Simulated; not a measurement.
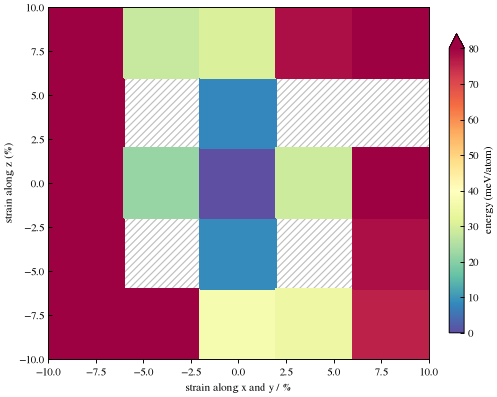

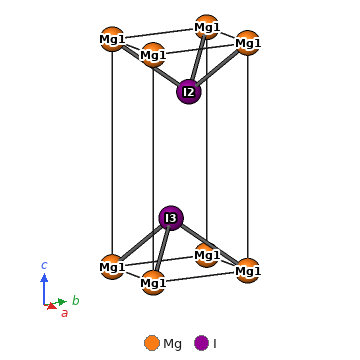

Energy landscape of MgI₂ (P-3m1, No. 164; 3 atoms in the cell). 
- The cell is strained homogeneously, by one strain along x and y and another along z, with fractional coordinates fixed (x along [1 0 0], z along [0 0 1] of the conventional cell).
- First axis: strain along x and y. Second axis: strain along z.
- The scan uses a 5 × 5 grid. At 5 points there is no value.
- Energies: meV/atom, counted from the lowest grid point.
- The reference cell is the one listed in the database, not relaxed at this level.
- Level of theory: DFT PBE+D3(BJ), scalar-relativistic, plane waves, PAW. Settings: cutoff 420 eV, k-mesh 6×6×4 in the order of the run's cell vectors, gaussian smearing 0.05 eV, no spin polarisation.

Drawn: one coloured cell a grid point, one colour for all values above the top of the scale, hatched blanks where no value was computed. The second picture is the structure at the lowest point

### Describe this landscape.

The lowest grid point is at strain along x and y = 0 %, strain along z = 0 %. The highest grid point, strain along x and y = −8 %, strain along z = −8 %, lies 237 meV/atom above the lowest. The gap on the k-mesh is 3.5 eV at the lowest point and runs from 2.5 to 3.6 eV over the map.

Grid values (meV/atom):

```
strain along z ↓, strain along x and y →   −8  −4   0   4    8
                                       8   88  28  31  78  157
                                       4   90   –   8   –    –
                                       0  113  22   0  29   94
                                      −4  161   –   9   –   78
                                      −8  237  97  37  35   76
```
